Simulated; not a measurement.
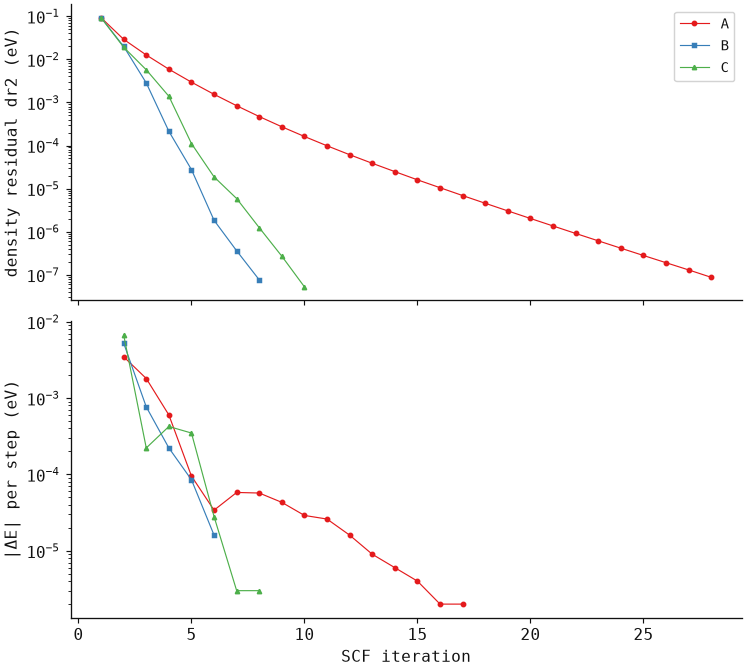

The same cell was run with different SCF settings; each curve is one run.
The run: Ag3Sb (Pmm2, 4 atoms in the cell), by DFT, r2SCAN, PAW, plane waves, scalar-relativistic; cutoff 500 eV, 9×6×5 k-mesh, Fermi–Dirac smearing of 0.1 eV.
All start from atomic densities corrected by a trained network.

A: linear mixing, beta 0.4, Kerker
B: default SCF settings
C: Anderson, beta 0.2, history 12, no preconditioner

Q: How did each run end?

A: Run B converged in 8 iterations. Run C converged in 10 iterations. Run A converged in 28 iterations.

Q: Which setting needs the fewest iterations here?

A: Run B (default SCF settings), with 8 against 10 for the next.

The converged runs agree in energy within 1 meV per atom.

Run times: 3 timed runs behind this (inputs of 4 atoms) needed 18 to 39 s of wall time each, on 2 threads of Intel Xeon Platinum 8488C (Sapphire Rapids). The hosts were shared, so the times are rough. The program was a development build.
